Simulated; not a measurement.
V₃Se₄

Space group C2/m; not relaxed (largest force 0.7 eV/Å); spin-polarised. Net moment 2.5 μB in the 7-atom cell of the calculation; other magnetic orders weren't tried.

Input

```
crystal:
  lattice:
    - [0.0, 3.463, 0.0]
    - [-2.7381307156, 0.0, 5.5670689042]
    - [6.6235, -1.7315, 0.0]
  atoms:
    - { symbol: V, position: [0.0, 0.0, 0.0], spin: 2.0 }
    - { symbol: V, position: [0.2558, 0.307, 0.5116], spin: 2.0 }
    - { symbol: V, position: [0.7442, 0.693, 0.4884], spin: 2.0 }
    - { symbol: Se, position: [0.6386, 0.9751, 0.2772] }
    - { symbol: Se, position: [0.3614, 0.0249, 0.7228] }
    - { symbol: Se, position: [0.109, 0.4503, 0.218] }
    - { symbol: Se, position: [0.891, 0.5497, 0.782] }
magnetization:
  spin_polarized: true
basis:
  ecutwfc: 420
  fft_grid_basis: typed
kpoints:
  mp_grid: { grid: [8, 6, 8] }
hamiltonian:
  xc: pbe
  pseudopotentials: { kind: paw }
scf:
  occupations: { method: gaussian, width: 0.05 }
output:
  forces: true
  stress: true
  eigenvalues: true
  bader: true
  write_density: true
  volumetric_format: npy
  populations: true
  elf: true
```

Run with:

```sh
dft run input.yaml --threads 2 --pin off --max-ram 4096MiB --backend cpu --events-out ev --progress --plain --runs-dir out
```

The picture shows the conventional cell (a = 13.25 Å, b = 3.46 Å, c = 6.20 Å, α = 90.00°, β = 116.19°, γ = 90.00°).

Method: DFT PBE, scalar-relativistic, plane waves, PAW.

Predict the deformation density (crystal less neutral atoms): where will charge gather?

Answer. Se–V (2.47 Å): Δρ is +0.08 e/Å³ at the midpoint, with a peak of 0.09 e/Å³ 1.1 Å from Se: bond charge of a polar bond.
- V–V (3.01 Å): Δρ is +0.03 e/Å³ at the midpoint.
- Over the whole cell, outside the masked cores, the largest gain, 0.1 e/Å³, lies 1.1 Å from a selenium nucleus and 1.4 Å from a vanadium one, and the largest loss lies at the edge of the masked core of Se.
- In all about 0.18 e an atom is rearranged against the free atoms.
- Bader charges: V +1.17 and Se −0.88 e.

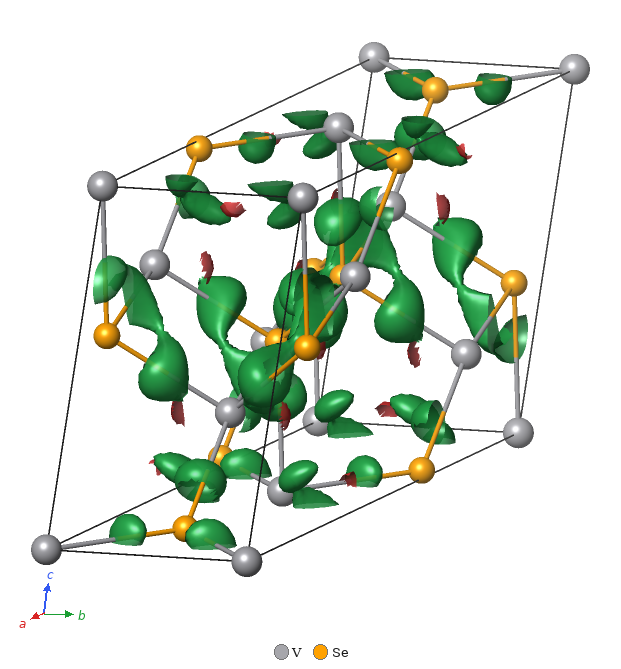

Computed deformation density: green surfaces at +0.05 and red ones at −0.05 e/Å³, in the conventional cell seen slightly off an axis (the regions close to the nuclei are left out).

Cores are masked to 0.9 Å (V) and 0.8 Å (Se).

In a PAW calculation such maps are meaningful between the atoms, not at the nuclei.

Time and hardware: the run behind this (7 atoms in its input) took 6.5 min of wall time on 2 threads of Arm Neoverse N1. The host was shared, and the program was a development build.
